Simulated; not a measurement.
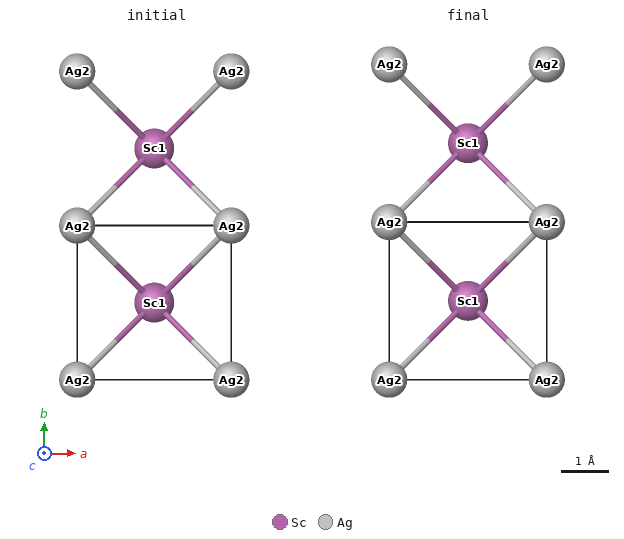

The structure of a crystal of ScAg (a generated structure, set up in Pm-3m) before (left) and after (right) a relaxation, at one scale.

A ball-and-stick model of the cell of the calculation, repeated 1 × 2 × 1 with one cell outlined, seen along the c axis.

Case: Pd → Ag on all its sites, cell and atoms relaxed.

These are results of DFT r2SCAN, scalar-relativistic, plane waves, PAW, not measurements.

The input:
```yaml
crystal:
  lattice:
    - [3.3394968774, 0.0, 0.0]
    - [0.0, 3.3394968774, 0.0]
    - [0.0, 0.0, 3.3394968774]
  atoms:
    - { symbol: Sc, position: [0.5, 0.5, 0.5] }
    - { symbol: Ag, position: [0.0, 0.0, 0.0] }
basis:
  ecutwfc: 500
kpoints:
  mp_grid: { grid: [12, 12, 12] }
hamiltonian:
  xc: r2scan
scf:
  occupations: { method: gaussian, width: 0.1 }
output:
  forces: true
  stress: true
  eigenvalues: true
relax:
  adjacent_minimum: "off"
  f_tol: 0.01
  max_steps: 60
  cell: { stress_tol: 0.1 }
```

Run as
```bash
dft run input.yaml --threads 1 --pin off --max-ram 2560MiB --backend cpu --events-out ev --progress --plain --runs-dir out
```

Describe what moved and what it gained.

Answer. Over 2 accepted moves (4 points after the start) the energy falls by 26.5 meV per atom. All forces vanish by symmetry, so only the cell relaxes. Pressure: 6.97 GPa at the start and 0.01 GPa at the end. The line search rejected the trial step at point 1 of the run. At 1 point the geometry stayed and the basis and grid were re-selected for the new cell (energy shift of 0.9 meV per atom at most each time). No atom moves by more than 0.005 Å relative to the cell. The volume changes by +6.9 %, with a = b = c 3.339 → 3.415 Å (+2.3 %). Some distances before and after: Sc1–Sc1 3.339 → 3.415 Å, Sc1–Ag2 2.892 → 2.957 Å. The space group stays Pm-3m (No. 221).

The r2SCAN cell relaxation behind this (2 atoms in its input) took 50 s (wall time) on one thread of Arm Neoverse V1, with a peak memory of 0.44 GiB. The host was shared, so the time is rough. The program was a development build.
